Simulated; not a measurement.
```cif
data_structure
_symmetry_space_group_name_H-M 'P 1'
_symmetry_Int_Tables_number 1
_cell_length_a 3.3176
_cell_length_b 3.3176
_cell_length_c 2.6925
_cell_angle_alpha 90.000
_cell_angle_beta 90.000
_cell_angle_gamma 90.000
_cell_volume 29.64
loop_
_atom_site_label
_atom_site_type_symbol
_atom_site_fract_x
_atom_site_fract_y
_atom_site_fract_z
_atom_site_occupancy
Si1 Si 0.00000 0.00000 0.00000 1
Si2 Si 0.50000 0.50000 0.50000 1
```

Space group I4/mmm; a cell that goes back to a database of computed crystals (as listed there, or changed since), not necessarily the ambient phase.

The calculation used Kohn-Sham DFT of a periodic cell, PBE, built-in PAW.

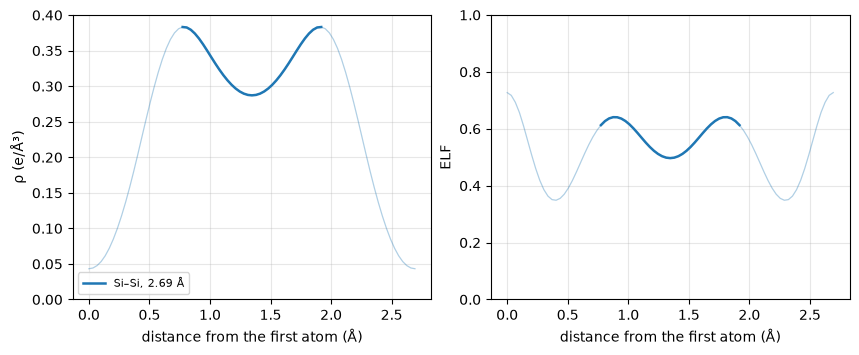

Si. Valence electron density and electron localisation function along straight lines between neighbouring atoms. Thin, pale parts lie inside the atomic spheres.

In a PAW calculation such maps are meaningful between the atoms, not at the nuclei.

What can be read from the curves?

Si–Si (2.69 Å): ρ is about 0.29 e/Å³ halfway; the ELF peaks at about 0.65 between the atoms.

The PBE single point behind this needed 1.2 s of wall time on 2 threads of Intel Xeon Platinum 8259CL (Skylake/Cascade Lake), with a peak memory of 0.39 GiB. Command: `dft run input.yaml --threads 2 --pin off --max-ram 5120MiB --backend cpu --events-out ev --progress --plain --runs-dir out`. The host was shared, and the program was a development build.
